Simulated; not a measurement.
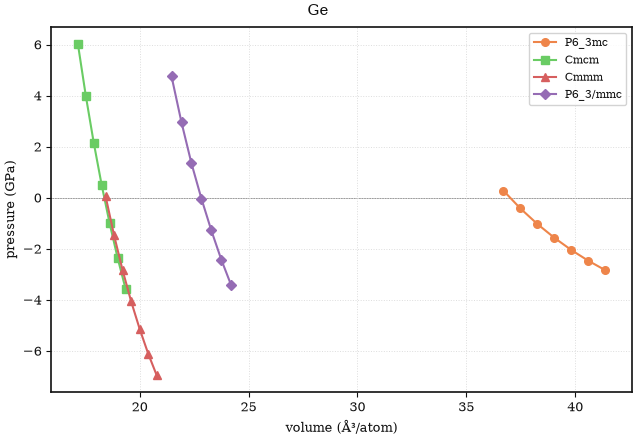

Calculation: plane-wave DFT, no spin polarisation; energies at scaled volumes of the given cell, shape and fractions fixed, counted from the fit's minimum, third-order Birch-Murnaghan fit. Level: PBEsol.

```tsv
setting	value
occupations	Fermi–Dirac
smearing width	0.05 eV
potentials	built-in PAW
wave cutoff	420 eV
density cutoff	1680 eV
```

Figure. Pressure against volume, with one curve for each structure, for Ge.

Settings that differ: P6_3mc: k mesh 8×8×3; Cmcm: k mesh 10×10×6; Cmmm: k mesh 11×11×10; P6_3/mmc: k mesh 8×8×4.

The fitted equilibrium volumes, smallest first, are Cmcm 18.371, Cmmm 18.447, P6_3/mmc 22.821, P6_3mc 37.008 Å³/atom. The fitted bulk moduli, smallest first, are P6_3mc 33.5, P6_3/mmc 66.6, Cmmm 76.4, Cmcm 76.6 GPa. For P6_3mc, the pressure falls from 0.28 GPa at volume 36.70 Å³/atom to −2.84 GPa at 41.39 Å³/atom, and changes sign near 37.02 Å³/atom. For Cmcm, the pressure falls from 6.04 GPa at volume 17.16 Å³/atom to −3.56 GPa at 19.35 Å³/atom, and changes sign near 18.38 Å³/atom. For Cmmm, the pressure falls from 0.07 GPa at volume 18.43 Å³/atom to −6.96 GPa at 20.78 Å³/atom.

Keep in mind: the fit and the printed pressures may not fully agree, or the minimum may lie near the end of the range (Cmmm); the atomic fractions, and in a volume scan the shape, are frozen while scaling, which makes layered, chain and framework solids too stiff.

Run times: 4 timed runs behind this (PBEsol equation of state) took 10 to 38 s of wall time each, on 1 to 2 threads of various Intel Xeon processors. The hosts were shared, and the program was a development build.
